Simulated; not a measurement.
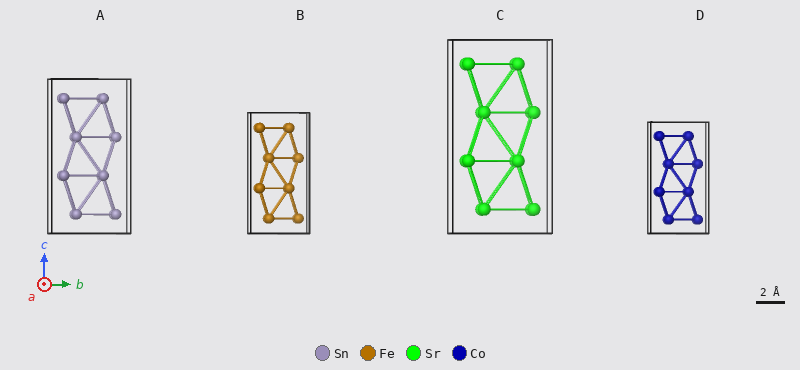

One structure type (space group P6_3/mmc for the parent) with different elements on its sites, each relaxed in cell and atoms to zero pressure (within 0.1 GPa). A ball-and-stick model of the cell of the calculation, repeated to show the pattern, seen from a free direction.

All numbers below come from DFT PBE, scalar-relativistic, plane waves, PAW. Set-up: plane-wave cutoff 420 eV; occupations gaussian; smearing width 0.1 eV. The k-mesh is chosen for each cell (12×12×8, 18×18×10, 12×12×6). Spin polarisation is switched on in some of the runs only.

**Give the formulas, and rank the crystals by volume per atom, smallest first.**

D = Co (10.8 Å³), B = Fe (12.1 Å³), A = Sn (27.7 Å³), C = Sr (55.4 Å³).

Cost: 4 of the runs behind this (PBE cell relaxation; inputs of 2 atoms) took 22 s to 2.4 min of wall time each, on one thread of AMD EPYC 7R43 (Zen 3) or Intel Xeon at 2.7 GHz. The hosts were shared, and the program was a development build.
